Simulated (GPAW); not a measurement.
The GPAW input:

run.py:
```python
from ase.dft.bandgap import bandgap
from ase.io import read, write
from ase.units import GPa
from gpaw import GPAW, PW

atoms = read('MoS2.xyz')

calc = GPAW(mode=PW(600),
            xc='PBE',
            kpts={'size': (6, 6, 2), 'gamma': True},
            occupations={'name': 'fermi-dirac', 'width': 0.05},
            setups={'Mo': ':d,3.5'},
            nbands=46,
            convergence={'density': 1e-05, 'energy': 1e-05},
            maxiter=150,
            txt='gpaw.txt')
atoms.calc = calc
energy = atoms.get_potential_energy()
forces = atoms.get_forces()
stress = atoms.get_stress()
calc.write('gs.gpw')
write('result.traj', atoms)
print(f'Energy: {energy:.6f} eV')
print('Forces (eV/A):')
print(forces.round(4))
print('Stress (GPa):', (stress / GPa).round(3))
print('Fermi level:', round(calc.get_fermi_level(), 4), 'eV')
print(f'Gap: {bandgap(calc)[0]:.4f} eV, direct: {bandgap(calc, direct=True)[0]:.4f} eV')

path = atoms.cell.bandpath('GMKGALHA,LM,KH', npoints=60, eps=1e-4)
bs_calc = calc.fixed_density(kpts=path, symmetry='off', nbands=69,
                             convergence={'bands': 'CBM+6.0', 'eigenstates': 1e-6}, txt='bands.txt')
bs = bs_calc.band_structure()
bs.write('bs.json')
print(f'Gap on the path: {bandgap(bs_calc)[0]:.4f} eV')
```

MoS2.xyz:
```
6
Lattice="3.1690000000 0.0000000000 0.0000000000 -1.5845000000 2.7444345046 0.0000000000 0.0000000000 0.0000000000 12.3240000000" Properties=species:S:1:pos:R:3 pbc="T T T"
Mo     1.5845000002      0.9148115014      9.2430000000
Mo    -0.0000000002      1.8296230032      3.0810000000
S      1.5845000002      0.9148115014      4.6461480000
S     -0.0000000002      1.8296230032     10.8081480000
S      1.5845000002      0.9148115014      1.5158520000
S     -0.0000000002      1.8296230032      7.6778520000
```

System: MoS2, space group P6_3/mmc (No. 194), 6 atoms in the cell.

GPAW 26.7.0; PBE, Mo d U = 3.5 eV, GPAW PAW data sets (gpaw-data 1.2.1), no spin polarisation, no spin-orbit coupling, 6×6×2 k mesh, 600 eV cutoff.

What does the calculation give for the electronic structure? The path is Γ–M–K–Γ|A–L–H–A|L–M|K–H.

A semiconductor. The gap along this path is 0.96 eV and indirect, from the valence-band top at Γ to the conduction-band bottom at K; the smallest direct gap is 1.43 eV, at K. The top valence level at Γ is a single band, not degenerate (spin aside). The top valence band spans 1.5 eV and the lowest conduction band 1.3 eV. The direct gaps are 2.92 eV at M, 1.52 eV at H and 1.43 eV at K.

The k mesh is coarse. Spin-orbit coupling is left out, which matters for Mo.

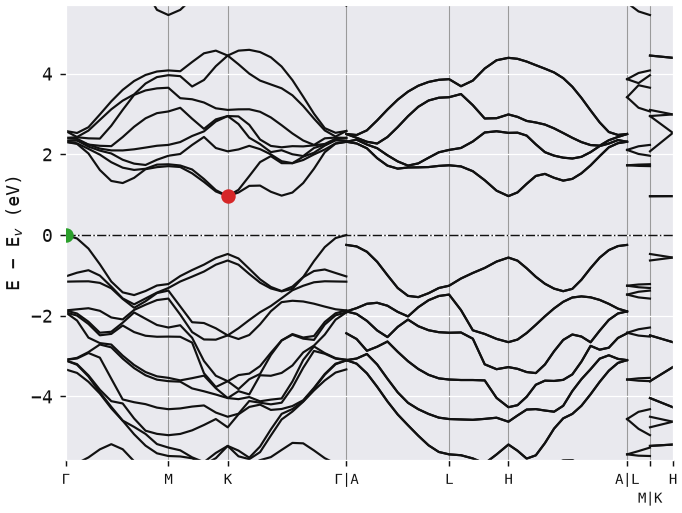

Band structure. Energies are counted from the top of the valence band.

Time and hardware: the PBE+U band structure behind this (6 atoms in its input) took 3.9 min of wall time on one thread of Arm Neoverse V1. The host was shared, so the time is rough.
